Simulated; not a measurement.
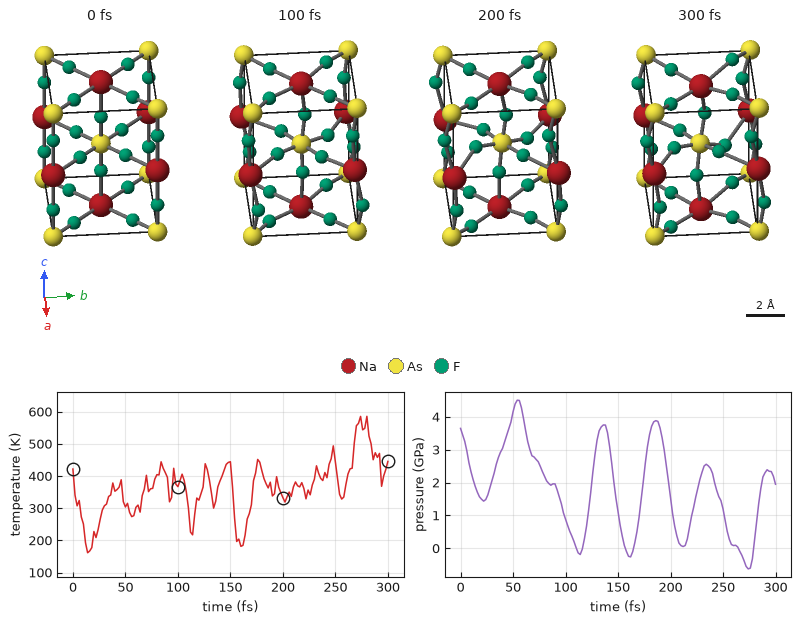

Molecular dynamics of a 16-atom cell of NaAsF₆ (set up in Fm-3m), 300 fs long. Frames and the history of the run. A ball-and-stick model of the simulation cell, seen from a free direction. Bonds to atoms that aren't drawn are left out.

The calculation used DFT PBE, scalar-relativistic, plane waves, PAW. Set-up: plane-wave cutoff 420 eV; k-point mesh 2 × 2 × 1; Fermi-Dirac smearing 0.0388 eV; volume 1.01 times that of the reference cell; Langevin thermostat (NVT); set temperature 450 K; time step 2 fs; friction 0.02 per fs.

What do the frames and curves show?

In the second half of the run the atoms are, in the root-mean-square, this far from where they began (common drift taken out): F 0.43 Å, Na 0.18 Å, As 0.12 Å. Against the typical shortest distance between atoms in the first frame, about 1.7 Å these are wide excursions, but the first-neighbour bonds of the start all hold: the network flexes, or its layers or units shift against each other, without breaking. Over the second half the temperature averages 391 K (spread ±86 K). The potential energy in the second half lies on average 33.0 meV per atom above the first frame. The mean pressure there is 1.3 GPa.

The run took roughly 5 core-minutes on a shared host.
